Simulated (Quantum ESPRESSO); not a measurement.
## A series of single points on ZnCu

System: ZnCu (Pm-3m, 2 atoms in the cell).
Method: Kohn-Sham DFT of a periodic cell, PBE, SSSP 1.3 efficiency PBE, no spin polarisation (Quantum ESPRESSO 7.5).

The 7 runs differ only in the geometry, by an even scaling of the cell at fixed fractional positions. The structure derives from an entry of the Crystallography Open Database.

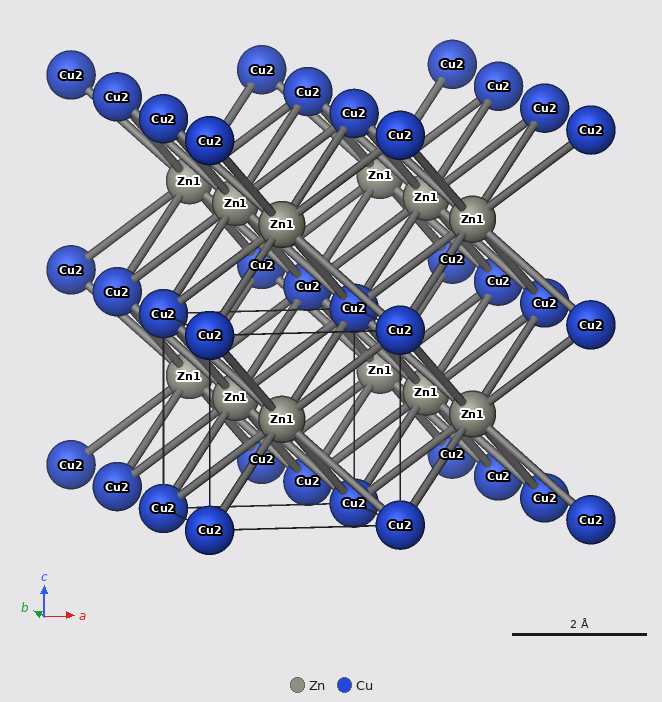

Figure 1. The structure of run 4 (ball-and-stick view of the cell of the calculation, repeated 2 × 3 × 2, seen slightly off an axis; atoms are numbered from 1 in the order of the input).

**Input of run 4**
```
&CONTROL
  calculation = 'scf'
  prefix = 'pwscf'
  outdir = './tmp'
  pseudo_dir = './pseudo'
  tprnfor = .true.
  tstress = .true.
  disk_io = 'low'
/
&SYSTEM
  ibrav = 0
  nat = 2
  ntyp = 2
  ecutwfc = 55
  ecutrho = 440
  nbnd = 23
  occupations = 'smearing'
  smearing = 'fd'
  degauss = 0.00367493
/
&ELECTRONS
  conv_thr = 4d-10
  electron_maxstep = 120
  mixing_beta = 0.5
/
ATOMIC_SPECIES
Zn    65.3800 Zn_pbe_v1.uspp.F.UPF
Cu    63.5460 Cu.paw.z_11.ld1.psl.v1.0.0-low.upf
CELL_PARAMETERS angstrom
   2.9450000000    0.0000000000    0.0000000000
   0.0000000000    2.9450000000    0.0000000000
   0.0000000000    0.0000000000    2.9450000000
ATOMIC_POSITIONS crystal
Zn     0.5000000000    0.5000000000    0.5000000000
Cu     0.0000000000    0.0000000000    0.0000000000
K_POINTS automatic
9 9 9 0 0 0
```

**File pp_density.in of run 4**
```
&INPUTPP
  prefix = 'pwscf'
  outdir = './tmp'
  filplot = 'density.dat'
  plot_num = 0
/
&PLOT
  nfile = 1
  filepp(1) = 'density.dat'
  iflag = 3
  output_format = 6
  fileout = 'density.cube'
/
```

**File pp_potential.in of run 4**
```
&INPUTPP
  prefix = 'pwscf'
  outdir = './tmp'
  filplot = 'potential.dat'
  plot_num = 11
/
&PLOT
  nfile = 1
  filepp(1) = 'potential.dat'
  iflag = 3
  output_format = 6
  fileout = 'potential.cube'
/
```

Command:
```bash
OMP_NUM_THREADS=1 pw.x -in pw.in > pw.out
OMP_NUM_THREADS=1 pp.x -in pp_density.in > pp_density.out
OMP_NUM_THREADS=1 pp.x -in pp_potential.in > pp_potential.out
```

Run 5 has the same physical settings and fractional positions; its lattice vectors (Å) are:
```
   2.964504    0.000000    0.000000
   0.000000    2.964504    0.000000
   0.000000    0.000000    2.964504
```

**Results, with one run withheld**

| run | volume per atom (Å³) | free energy per atom, from the lowest run given (meV) | pressure (GPa) |
| --- | --- | --- | --- |
| 1 | 12.005 | 34.32 | 11.46 |
| 2 | 12.260 | 18.24 | 7.99 |
| 3 | 12.516 | 7.36 | 4.98 |
| 4 | 12.771 | 0.98 | 2.27 |
| 5 | 13.026 | ? | ? |
| 6 | 13.282 | 0.00 | −2.21 |
| 7 | 13.537 | 4.50 | −4.08 |

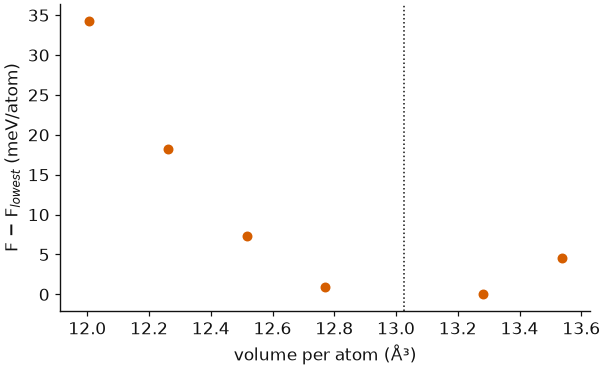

Figure 2. Free energy per atom of the runs given; the dotted line marks run 5.

What should run 5 give?

A cubic polynomial in V^(−2/3) (the Birch–Murnaghan form), fitted to the 6 runs given, misses them by at most 0.03 meV per atom. With x = V^(−2/3) − 0.18362 Å⁻², it reads F = 2.136 + 2127.8 x + 3.2994e+05 x² + 9.7045e+05 x³ (meV per atom). At run 5 it gives −1.30 meV per atom, and the run itself gives −1.32. The slope of the fit gives a pressure −dF/dV of 0.27 GPa there, and the run prints −0.14 GPa. The two needn't agree exactly: the fit is approximate, and the printed stress carries an error of its own. The fit has its minimum at 13.057 Å³ per atom, where V d²F/dV² gives 114 GPa: the bulk modulus at this level, since symmetry fixes the shape and the positions.

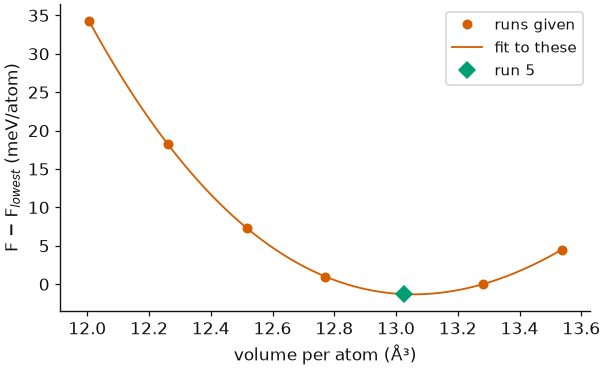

Figure 3. The fit and the withheld run.

**Some lines of the output (run 5)**
```
[...]
     number of k points=    35  Fermi-Dirac smearing, width (Ry)=  0.0037
     total energy              =    -674.63306456 Ry
     total energy              =    -674.65531360 Ry
     total energy              =    -674.66297835 Ry
     total energy              =    -674.66355233 Ry
     total energy              =    -674.66381306 Ry
     total energy              =    -674.66382355 Ry
     total energy              =    -674.66382414 Ry
     total energy              =    -674.66382445 Ry
     the Fermi energy is    13.7986 ev
!    total energy              =    -674.66382445 Ry
     The total energy is F=E-TS. E is the sum of the following terms:
     Computing stress (Cartesian axis) and pressure
          total   stress  (Ry/bohr**3)                   (kbar)     P=       -1.44
```

Timing: 7 timed runs behind this (PBE single point; inputs of 2 atoms) took 19 to 27 s of wall time each (median 26 s), on one thread of Arm Neoverse V1. The hosts were shared with other jobs, which can slow a run.
